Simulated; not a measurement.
## Single-point calculation, with input and output: MgCd

MgCd (Pmma, 4 atoms in the cell), computed with DFT, PBE, plane waves, PAW, no spin polarisation.

The structure derives from an entry of the Crystallography Open Database. Figures and captions count atoms from 1; the log counts them from 0 in places.

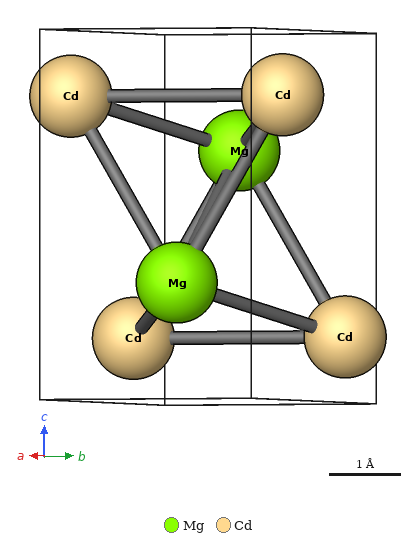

*The structure as given in the input (ball-and-stick view of the cell of the calculation, seen at an oblique angle). An atom can appear more than once, as a periodic image.*

**Input**
```yaml
crystal:
  lattice:
    - [5.0051003235, 0.0, 0.0]
    - [0.0, 3.2271002085, 0.0]
    - [0.0, 0.0, 5.2770003411]
  atoms:
    - { symbol: Mg, position: [0.25, 0.5, 0.682] }
    - { symbol: Mg, position: [0.75, 0.5, 0.318] }
    - { symbol: Cd, position: [0.25, 0.0, 0.177] }
    - { symbol: Cd, position: [0.75, 0.0, 0.823] }
basis:
  ecutwfc: 420
  ecutrho_ratio: 4
kpoints:
  mp_grid: { grid: [8, 10, 6], shift: [0.5, 0.5, 0.5] }
hamiltonian:
  xc: pbe
scf:
  occupations: { method: tetrahedron }
  n_extra_bands: 8
output:
  forces: true
  stress: true
  write_density: true
  write_potential: true
  elf: true
  volumetric_format: npy
```

Run on 4 threads of Arm Neoverse V2, 24 GiB of memory available, shared host.

Launch command:
```bash
dft run input.yaml --threads 4 --pin off --max-ram 9216MiB --backend cpu --events-out ev --progress --plain --runs-dir out
```

**The program's output**
```
Warning: output.forces, output.stress, relax.cell or npt_langevin: where a Kohn–Sham band that disperses or a degenerate level is filled in part under the method tetrahedron, the forces or the stress that this run publishes need not agree with its energy (scf.occupations.method in the input reference, under Limitations); prefer a smearing scheme for the forces or the stress
scf.n_extra_bands = 8 over 30 filled bands (N_el = 60.0): the run solves 38 bands
Engine: dft, aarch64-unknown-linux-gnu
Pseudopotentials: kind: paw
Pseudopotential: Mg, paw, valence charge 10, recommended cutoff 420 eV (normal), Mg.paw
Pseudopotential: Cd, paw, valence charge 20, recommended cutoff 420 eV (normal), Cd.paw
Functional definition: PBE
  parameter kappa = 0.804
  parameter beta = 0.06672455060314922
  exchange = pbe_x(kappa = kappa, mu = beta*pi^2/3)
  correlation = pbe_c(beta = beta)
Crystal: 4 atoms, lattice volume = 85.234 Å³
Basis set: ecut = 420 eV, 1667 PW (Γ), exchange–correlation on 72×48×72 points (8 copies of the dense FFT grid, shifted against one another)
Bands: 38, of which v1, the nominal top of the filled ones, is band 30 counted from 1 (29 counted from 0)
Symmetry: 8 space group operations
Space group: Pmma (ITA 51), of the structure as read, at distance tolerance 4.4e-5 Å
k-points: 60 of 480
Non-local potential: Mg, projectors of the file, l = 0: 3, l = 1: 2, l = 2: 1
Non-local potential: Cd, projectors of the file, l = 0: 3, l = 1: 2, l = 2: 2, l = 3: 1
PAW form: soft (Blöchl's): semilocal exchange-correlation on the pseudo side does not see the compensation charge
PAW one-centre angular grid: Mg, 110 points (default); XC on 64 Gauss nodes
PAW one-centre angular grid: Cd, 590 points (default); XC on 64 Gauss nodes
Initial density: superposition of atomic densities (neutral atoms: chi_scale 0, normalization atom), corrected by the library's trained network
Initial wavefunctions: pseudopotential atomic-orbital guess
Functional: x = pbe(κ = 0.804, μ = 0.2195149727645171), c = pbe(β = 0.06672455060314922)
SCF iter   1: F=—  HF=-20356.951001 eV  |F-HF|=—  |Δ(HF+E_count)|=         —  Δρ=1.04e-3  dr2=2.14e-3  ethr=1.77e-3  ⟨swp⟩=6.5  Hψ=8926  notcnv=0
preconditioner: auto → Kerker (q_TF=auto, 2.573 Å⁻¹)  [metal: no gap  n_scr=22 (ndim 8)  ℏωp=21.3 eV  f_vac=0.000]
SCF iter   2: F=—  HF=-20356.951664 eV  |F-HF|=—  |Δ(HF+E_count)|=   6.62e-4  Δρ=6.97e-4  dr2=1.05e-3  ethr=3.57e-6  ⟨swp⟩=2.6  Hψ=4025  notcnv=0  defer=134
SCF iter   3: F=—  HF=-20356.951528 eV  |F-HF|=—  |Δ(HF+E_count)|=   1.36e-4  Δρ=1.39e-4  dr2=3.94e-5  ethr=1.75e-6  ⟨swp⟩=2.2  Hψ=2659  notcnv=0  defer=134
SCF iter   4: F=—  HF=-20356.951484 eV  |F-HF|=—  |Δ(HF+E_count)|=   4.40e-5  Δρ=6.32e-5  dr2=3.22e-6  ethr=6.57e-8  ⟨swp⟩=2.6  Hψ=3421  notcnv=0  defer=134
SCF iter   5: F=—  HF=-20356.951484 eV  |F-HF|=—  |Δ(HF+E_count)|=   2.91e-7  Δρ=1.78e-5  dr2=3.54e-7  ethr=5.36e-9  ⟨swp⟩=2.0  Hψ=3332  notcnv=0  defer=134
SCF iter   6: F=-20356.951484 eV  HF=-20356.951484 eV  |F-HF|=1.69e-8  |Δ(HF+E_count)|=   2.93e-7  Δρ=5.48e-6  dr2=3.92e-8  ethr=1.67e-10  ⟨swp⟩=10.0  Hψ=14494  notcnv=0
SCF 1 converged in 6 iterations: F = -20356.951484 eV  dr2 = 3.92e-8
  greatest PAW one-centre occupation: 1.000 electrons in one spin orbital (limit 2), on the Cd atom at site 3 (counted from 0), in its partial waves of l = 0
SCF converged after 6 iterations
Stability not checked: this state was not tested for a lower state beside it, because cold or Methfessel-Paxton smearing, or corrected tetrahedra, fill the levels in a way that the test cannot read (fill_not_monotonic; see scf.lower_state_search)
Free energy (F): -20356.951484 eV
Harris-Foulkes:  -20356.951484 eV  (|F-HF|=1.69e-8)
Internal energy: -20356.951484 eV  (E = F + TS)
E sigma→0 (E₀):  -20356.951484 eV
Fermi energy:    10.633764 eV
--- Per-component energies (eV) ---
  E_band       = -1569.392849
  E_kinetic    = 1160.039797
  E_local      = -9639.092118  (includes V_loc(G=0)·N_el)
  E_nonlocal   = 253.448348
  E_hartree    = 4152.942098
  E_xc         = -412.586690
  E_vxc        = -519.690574  (∫ρ·V_xc dr)
  E_paw        = -8747.204984  (= ΣΔE_a)
  E_vpaw       = -1129.982313  (= ΣTr[D̂ρ^β])
  E_aug_tail   = 0.000020  (compensation charges beyond the density's cutoff)
  E_ewald      = -7124.497953
  E_smearing   = -0.000000  (= −TS)
  E_closure    = -0.000000  (closes the sum)
  Σ components = -20356.951484   (vs F -20356.951484, Δ=0.00e0)
--- Forces (eV/Å), atoms counted from 1 ---
  atom   1  Mg     0.00000000     0.00000000    -0.02885259
  atom   2  Mg     0.00000000     0.00000000     0.02885259
  atom   3  Cd     0.00000000     0.00000000     0.08305057
  atom   4  Cd     0.00000000     0.00000000    -0.08305057
  max |Σ_I F_I| component: 0.00e0 eV/Å
--- Stress (GPa, compression-positive) ---
        0.447880       0.000000       0.000000
        0.000000       0.152974       0.000000
        0.000000       0.000000       0.852237
  P = ⅓ Tr σ = 0.4844 GPa (4.844 kbar)
--- Band table (eV; the first three rows and the last of 60) ---
  k-point 0: bands = ["-92.3696", "-92.3687", "-65.7179", "-65.7168", "-53.4182", "-53.4140", "-53.4079", "-53.4064", "-53.3998", "-53.3984", "-32.4786", "-32.4735", "-32.4672", "-32.4672", "-32.4626", "-32.4611", "1.3198", "1.3678", "1.4364", "1.5289", "1.8205", "1.8585", "1.8789", "1.9714", "2.0232", "2.0592", "2.5339", "7.3207", "8.2796", "9.2069", "10.5986", "13.0005", "14.0602", "15.4208", "15.9653", "16.5685", "19.5678", "20.5772"]
  k-point 1: bands = ["-92.3696", "-92.3687", "-65.7179", "-65.7168", "-53.4181", "-53.4139", "-53.4079", "-53.4064", "-53.3998", "-53.3984", "-32.4785", "-32.4734", "-32.4674", "-32.4672", "-32.4626", "-32.4611", "1.3290", "1.4077", "1.4620", "1.5277", "1.8238", "1.8448", "1.8769", "1.9618", "1.9985", "2.0271", "2.8586", "5.8445", "8.6041", "10.2410", "11.3354", "12.0385", "13.0979", "16.2273", "17.0171", "18.1667", "19.1793", "19.4419"]
  k-point 2: bands = ["-92.3696", "-92.3687", "-65.7179", "-65.7168", "-53.4181", "-53.4139", "-53.4080", "-53.4064", "-53.3998", "-53.3984", "-32.4785", "-32.4733", "-32.4675", "-32.4673", "-32.4626", "-32.4611", "1.3388", "1.4537", "1.4841", "1.5358", "1.8167", "1.8276", "1.8819", "1.9406", "1.9531", "2.0211", "3.4777", "4.6099", "9.2405", "10.2594", "10.9694", "11.8193", "14.1688", "16.7003", "17.1100", "17.7914", "18.9602", "19.5717"]
  k-point 59: bands = ["-92.3687", "-92.3685", "-65.7167", "-65.7165", "-53.4161", "-53.4153", "-53.4108", "-53.4105", "-53.4060", "-53.4056", "-32.4760", "-32.4758", "-32.4755", "-32.4751", "-32.4653", "-32.4652", "1.3291", "1.3524", "1.5485", "1.5982", "1.7166", "1.7429", "1.7877", "1.8592", "2.1920", "2.2264", "7.7302", "8.3884", "8.8587", "9.1245", "9.9590", "10.0382", "11.4880", "11.8383", "17.9455", "18.6141", "18.9742", "19.2438"]
```

**File rho_z.tsv**
```
# z_ang	rho[e/angstrom^3]
# format = dft-planar-average/11
# lattice	5.005100323	0.000000000	0.000000000
# lattice	0.000000000	3.227100209	0.000000000
# lattice	0.000000000	0.000000000	5.277000341
# sites	4
# site	12	1.251275081	1.613550104	3.598914233
# site	12	3.753825243	1.613550104	1.678086108
# site	48	1.251275081	0.000000000	0.934029060
# site	48	3.753825243	0.000000000	4.342971281
0.000000	2.092468e-1
0.146583	2.409268e-1
0.293167	3.511718e-1
0.439750	5.618930e-1
0.586333	8.557017e-1
0.732917	1.151508e0
0.879500	1.331634e0
1.026083	1.321154e0
1.172667	1.174167e0
1.319250	1.049610e0
1.465833	1.040125e0
1.612417	1.055720e0
1.759000	9.379729e-1
1.905583	6.638979e-1
2.052167	3.710099e-1
2.198750	1.885274e-1
2.345333	1.197734e-1
2.491917	1.022703e-1
2.638500	9.865502e-2
2.785084	1.022703e-1
2.931667	1.197734e-1
3.078250	1.885274e-1
3.224834	3.710099e-1
3.371417	6.638979e-1
3.518000	9.379729e-1
3.664584	1.055720e0
3.811167	1.040125e0
3.957750	1.049610e0
4.104334	1.174167e0
4.250917	1.321154e0
4.397500	1.331634e0
4.544084	1.151508e0
4.690667	8.557017e-1
4.837250	5.618930e-1
4.983834	3.511718e-1
5.130417	2.409268e-1
```

**File v_z.tsv**
```
# z_ang	v_es[eV]	v_tot[eV]
# format = dft-planar-average/11
# xc	pbe
# density_cutoff_ev	1680
# datasets	Mg=:simpson_from_first_knot:soft	Cd=:simpson_from_first_knot:soft
# lattice	5.005100323	0.000000000	0.000000000
# lattice	0.000000000	3.227100209	0.000000000
# lattice	0.000000000	0.000000000	5.277000341
# sites	4
# site	12	1.251275081	1.613550104	3.598914233
# site	12	3.753825243	1.613550104	1.678086108
# site	48	1.251275081	0.000000000	0.934029060
# site	48	3.753825243	0.000000000	4.342971281
0.000000	9.385147e0	3.564883e-1
0.146583	9.082110e0	-8.499062e-2
0.293167	8.336588e0	-1.191697e0
0.439750	7.423675e0	-2.555841e0
0.586333	6.453017e0	-3.958700e0
0.732917	5.492564e0	-5.221970e0
0.879500	4.619103e0	-6.306477e0
1.026083	3.782152e0	-7.280162e0
1.172667	2.874434e0	-8.199249e0
1.319250	1.980854e0	-8.946250e0
1.465833	1.435691e0	-9.176491e0
1.612417	1.624809e0	-8.549783e0
1.759000	2.714723e0	-6.938332e0
1.905583	4.502460e0	-4.628730e0
2.052167	6.493003e0	-2.160190e0
2.198750	8.246925e0	8.021619e-3
2.345333	9.496610e0	1.588193e0
2.491917	1.014532e1	2.415433e0
2.638500	1.032599e1	2.636595e0
2.785084	1.014532e1	2.415433e0
2.931667	9.496610e0	1.588193e0
3.078250	8.246925e0	8.021619e-3
3.224834	6.493003e0	-2.160190e0
3.371417	4.502460e0	-4.628730e0
3.518000	2.714723e0	-6.938332e0
3.664584	1.624809e0	-8.549783e0
3.811167	1.435691e0	-9.176491e0
3.957750	1.980854e0	-8.946250e0
4.104334	2.874434e0	-8.199249e0
4.250917	3.782152e0	-7.280162e0
4.397500	4.619103e0	-6.306477e0
4.544084	5.492564e0	-5.221970e0
4.690667	6.453017e0	-3.958700e0
4.837250	7.423675e0	-2.555841e0
4.983834	8.336588e0	-1.191697e0
5.130417	9.082110e0	-8.499062e-2
```

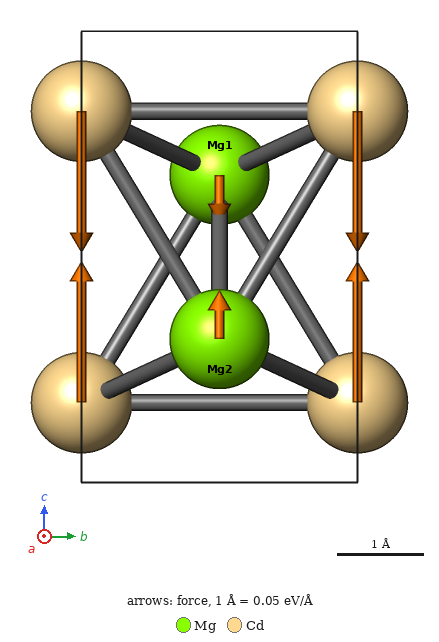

*Forces on the atoms as orange arrows (ball-and-stick view of the cell of the calculation, along the a axis; atoms are numbered from 1 in the order of the input).*

The largest act on Cd3, Cd4 (0.08 eV/Å); Mg1, Mg2 (0.03 eV/Å). The geometry is not a stationary point of this energy.

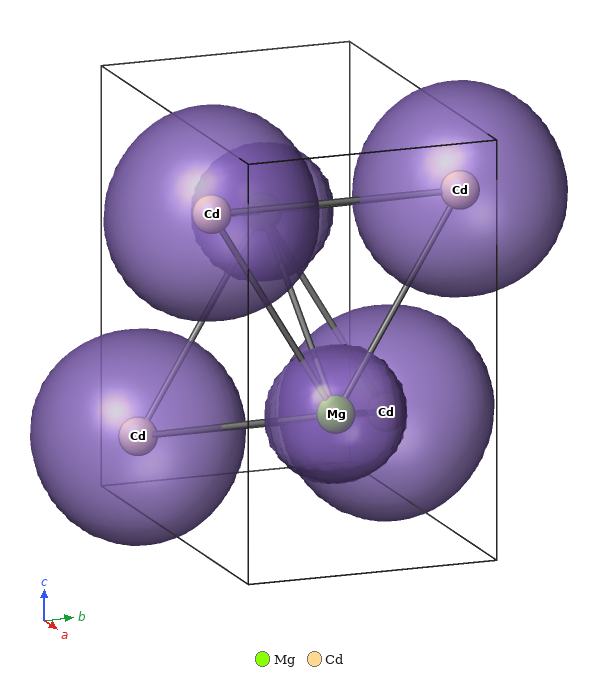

*Isosurface of the valence charge density (pseudo) at 0.2 e/Å³ (purple), seen slightly off an axis. Sticks mark near contacts. The outline is the cell set on symmetry axes.*

At this value the density breaks into separate islands; it holds about 90 % of the electrons treated as valence (semicore included). It is pinched off along the Mg–Cd (3.07 Å), Cd–Cd (3.12 Å), Mg–Mg (3.15 Å) and Mg–Cd (3.12 Å) contacts. On the grid the lowest density along these lines, outside the cores, is 0.11 e/Å³ (Mg–Cd, 3.07 Å), 0.17 e/Å³ (Cd–Cd, 3.12 Å), 0.09 e/Å³ (Mg–Mg, 3.15 Å) and 0.11 e/Å³ (Mg–Cd, 3.12 Å). Core electrons are frozen (PAW), so the fields are smoothed inside the atomic spheres.

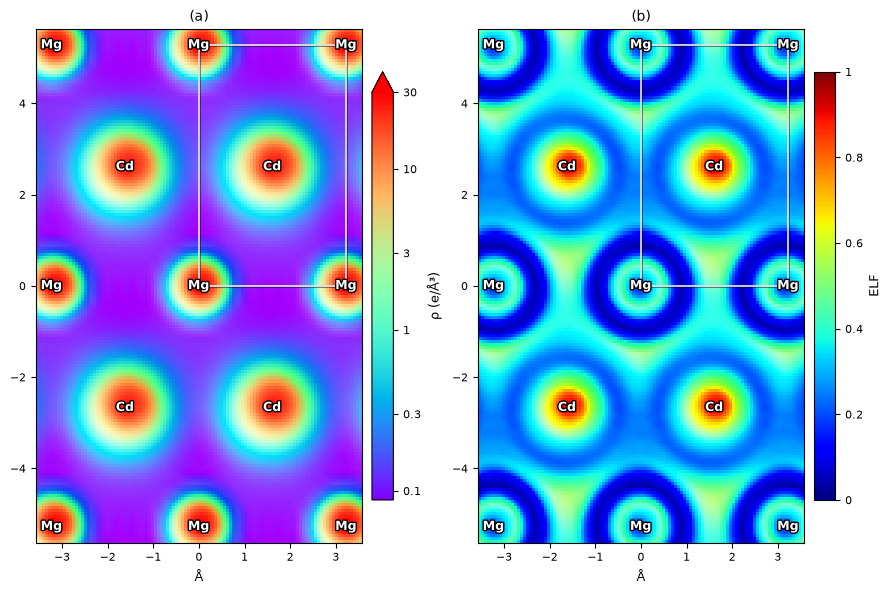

*(a) valence pseudo-density; (b) electron localisation function on the (100) plane of the conventional cell.*

Mg–Cd (3.07 Å): ρ at the midpoint is about 0.14 e/Å³, with its minimum of 0.11 e/Å³ about 1.2 Å from Mg; the ELF is about 0.35 at the midpoint. Mg–Cd (3.12 Å): ρ at the midpoint is about 0.14 e/Å³, with its minimum of 0.11 e/Å³ about 1.2 Å from Mg; the ELF is about 0.40 at the midpoint. Mg–Mg (3.23 Å): the density is about 0.09 e/Å³ at the midpoint; the ELF is about 0.45 at the midpoint. Cd–Cd (3.23 Å): ρ at the midpoint is about 0.15 e/Å³; the ELF is about 0.25 at the midpoint. Away from the nuclei the density in this plane falls to 0.09 e/Å³ at its lowest. The strong features right at Cd lie inside the PAW spheres (semicore, d or f shells) and say nothing about bonding.

**Summary**

| quantity | value |
| --- | --- |
| outcome | converged |
| space group (tolerance 0.01 Å) | Pmma (51) |
| electrons treated | 60 |
| free energy | −20356.9515 eV |
| Fermi energy | 10.634 eV |
| pressure | 0.48 GPa |
| largest force (length of the vector) | 0.083 eV/Å |
| wall time | 2.2 s (CPU time 8.3 s) |
| peak memory | 0.45 GiB |

Settings chosen away from the usual ones: scf.occupations.width = null, scf.occupations.method = "tetrahedron", scf.n_extra_bands = 8, kpoints.mp_grid.shift = [0.5, 0.5, 0.5]. The program warns: forces and stress from tetrahedron occupations may miss the slope of the energy.
